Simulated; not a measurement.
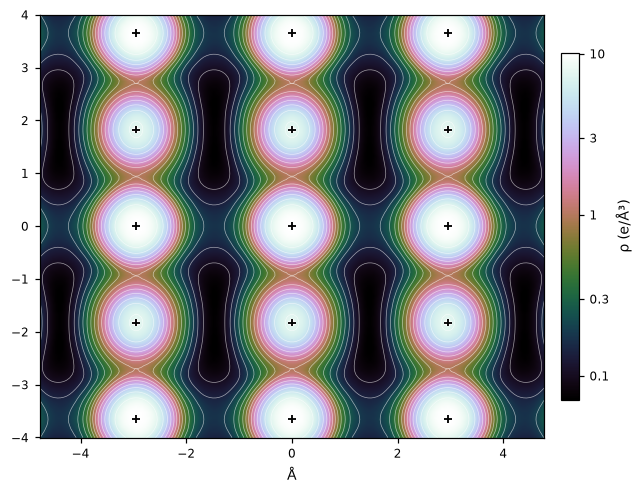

The valence pseudo-density on a plane through atoms (crosses mark nuclei in the plane).

Method: Kohn-Sham DFT of a periodic cell, PBEsol, built-in PAW.

Candidates:
A. Zn$_{3}$H, a = 5.99 Å, b = 5.99 Å, c = 5.99 Å, α = 90.00°, β = 90.00°, γ = 90.00°. Space group Fm-3m; a generated structure, not necessarily the stable one; computed pressure about −5 GPa in this cell.
B. Si, a = 3.25 Å, b = 3.25 Å, c = 2.64 Å, α = 90.00°, β = 90.00°, γ = 90.00°. Space group I4/mmm; a cell that goes back to a database of computed crystals (as listed there, or changed since), not necessarily the ambient phase.
C. TiO, a = 2.95 Å, b = 2.95 Å, c = 3.65 Å, α = 90.00°, β = 90.00°, γ = 90.00°. Space group P4/mmm; a generated structure, not necessarily the stable one.

**Which system is this?**

Candidate C: TiO on the (010) plane of the conventional cell, which holds Ti and O. Ti–O (1.83 Å): the density is about 1 e/Å³ at the midpoint.

Wall-clock times: PBEsol band structure (2 runs), 1.1 to 3.4 s each; PBEsol cell relaxation (2 atoms), 7.2 s. They ran on 2 threads of Arm Neoverse V2. The times give a sense of scale, and aren't a controlled comparison. The hosts were shared, and the program was a development build.
